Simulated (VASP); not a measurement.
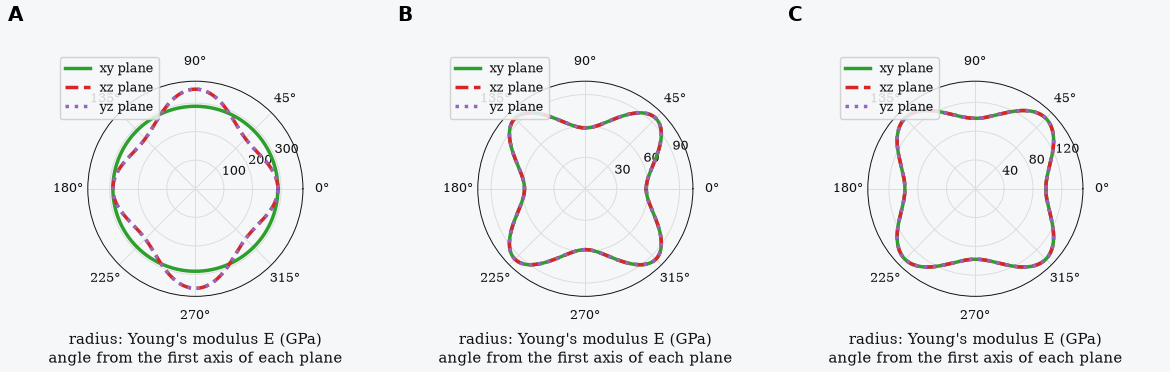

Each panel shows the Young's modulus as a function of direction in the xy, xz and yz planes for one of these solids: GaN, P6_3mc (No. 186), 11.3 Å³/atom; GaP, F-43m (No. 216), 20.1 Å³/atom; ZnS, F-43m (No. 216), 19.3 Å³/atom.

Method: plane-wave DFT, no spin polarisation; elastic constants in Voigt order on the axes of the given cell (VASP 6.6.1). Level: PBEsol.

### Which panel belongs to which solid?

A is GaN (E along x, y, z: 289, 289, 349 GPa); B is ZnS (E along x, y, z: 58.1, 58.1, 58.1 GPa); C is GaP (E along x, y, z: 97.8, 97.8, 97.8 GPa).

Time and hardware: 3 timed runs behind this (PBEsol elastic-constant) needed 9 to 42 min of wall time each, on one MPI rank of various AMD EPYC and Intel Xeon processors. Shared hosts.
